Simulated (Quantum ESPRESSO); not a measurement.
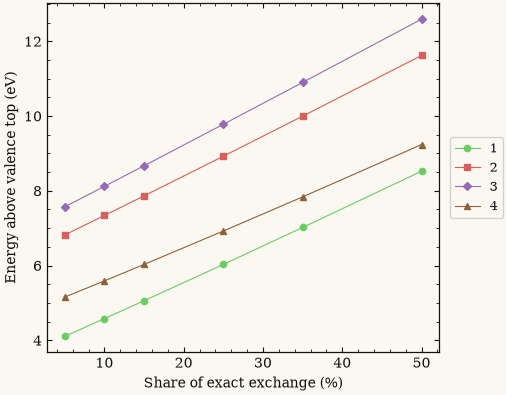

Lowest conduction level at each named k point, counted from the valence-band top at Γ. The curves are numbered.

System: rocksalt CaO, space group Fm-3m, 2 atoms in the primitive cell; cubic a = 4.807 Å. The share of exact exchange is varied in an unscreened hybrid of PBE base. Level of theory: SG15 PBE 1.2, no spin polarisation, no spin-orbit coupling, 4×4×4 k mesh, 1197 eV cutoff, fixed occupations; code Quantum ESPRESSO.

Which curve belongs to which k point: L, W, X and Γ?

1 is X; 2 is W; 3 is L; 4 is Γ. X rises by 4.41 eV, Γ rises by 4.09 eV, W rises by 4.80 eV and L rises by 5.02 eV.

Which of these conduction levels is lowest, and does that change?

The lowest is the one at X, over the whole range, so among these points the gap stays indirect.

The k mesh is coarse, so the values aren't converged, least of all with exact exchange. The potentials were made for another functional. The cell is a database's computed one.

Cost: 6 timed runs behind this (inputs of 2 atoms) took 3.4 to 5 min of wall time each (median 4.2 min), on 2 MPI ranks of Arm Neoverse N1. The hosts were shared with other jobs, which can slow a run. The version of Quantum ESPRESSO was 7.5.
